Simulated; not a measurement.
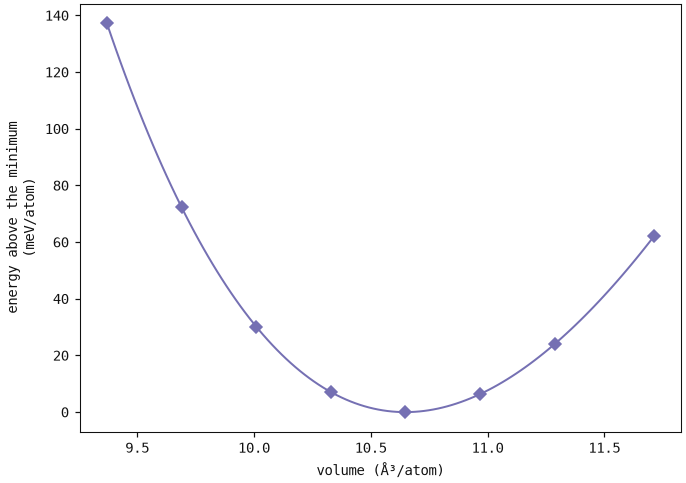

Plotted: energy above the minimum against volume.

Calculation: third-order Birch-Murnaghan fit to density functional energies at scaled volumes of the given relaxed cell, shape and atoms relaxed at each volume (as far as symmetry leaves them free); energies count from the fitted minimum; plane waves with PAW datasets, Γ-centred k mesh. Level: r2SCAN, no spin polarisation.

Q: For which of these solids was it computed?
A. SiNi₂, P6_3/mmc (No. 194)
B. ZnSiP₂, I-42d (No. 122)
C. BaAs₂Rh₂, I4/mmm (No. 139)

A: A, SiNi₂: energy above the minimum from 0.0 meV/atom to 137.2 meV/atom, V0 10.65 Å³/atom, B0 224 GPa. The others give: ZnSiP₂, energy above the minimum from 0.0 meV/atom to 99.8 meV/atom, V0 18.92 Å³/atom, B0 93.5 GPa; BaAs₂Rh₂, energy above the minimum from 0.0 meV/atom to 99.0 meV/atom, V0 21.39 Å³/atom, B0 80.6 GPa.

For SiNi₂, limits of the calculation: no spin polarisation, a magnetic state may lie lower.

Cost: 24 of the runs behind this (inputs of 5 to 8 atoms) took 58 s to 4.9 min of wall time each (median 2.5 min), on 1 to 2 threads of various Arm Neoverse and Intel Xeon processors. The hosts were shared, and the program was a development build.
